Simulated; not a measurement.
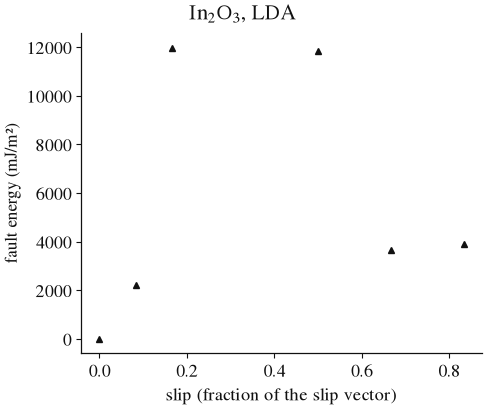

The picture above shows the fault energy against slip for In₂O₃, space group R-3c (No. 167).

The given structure:
```
CELL_PARAMETERS angstrom
-5.46179 0.00000 0.00000
-2.73089 -4.73004 0.00000
-2.73089 -1.57668 9.58143
ATOMIC_POSITIONS crystal
In 0.32116 0.32116 0.53652
In 0.82116 0.82116 0.03652
In 0.42884 0.42884 0.21348
In 0.92884 0.92884 0.71348
In 0.17884 0.17884 0.96348
In 0.67884 0.67884 0.46348
In 0.07116 0.07116 0.28652
In 0.57116 0.57116 0.78652
O 0.57947 0.87500 0.87500
O 0.07947 0.37500 0.37500
O 0.17053 0.57947 0.87500
O 0.67053 0.07947 0.37500
O 0.87500 0.17053 0.87500
O 0.37500 0.67053 0.37500
O 0.92053 0.62500 0.62500
O 0.42053 0.12500 0.12500
O 0.32947 0.92053 0.62500
O 0.82947 0.42053 0.12500
O 0.62500 0.32947 0.62500
O 0.12500 0.82947 0.12500
```

Method: rigid slide of a crystal across a plane by tilting cell vector c, one fault a cell, unrelaxed, by plane-wave density functional theory with PAW datasets, free energies less that of the undisturbed cell; scalar-relativistic. Level: LDA, no spin polarisation.

wave cutoff 420 eV; k mesh 6×6×3; occupations Gaussian; smearing width 0.05 eV; k shift (0, 0, 0) (mesh steps); start relaxed; height of the cut 0 (fraction of cell vector c); slip vector (1, 1) (multiples of cell vectors a and b).

**How high is the barrier to slip, and is there a metastable fault?**

The highest fault energy among the points, a lower bound to the barrier to rigid slip along this vector, is 12000 mJ/m² at slip 0.167; a local minimum of 3670 mJ/m² at slip 0.667 lies on this line, which needn't make it a metastable fault.

Limits of the calculation: atoms far too close at some points of the scan; odd k mesh can miss points on the zone edge.

Timing: 6 of the runs behind this (LDA single point; inputs of 20 atoms) needed 40 s to 2.1 min of wall time each (median 95 s), on 2 threads of Intel Xeon at 2.5 GHz (Skylake/Cascade Lake). Launch command: `dft run input.yaml --threads 2 --pin off --max-ram 5120MiB --backend cpu --events-out ev --progress --plain --runs-dir out`. The hosts were shared with other jobs. The program was a development build.
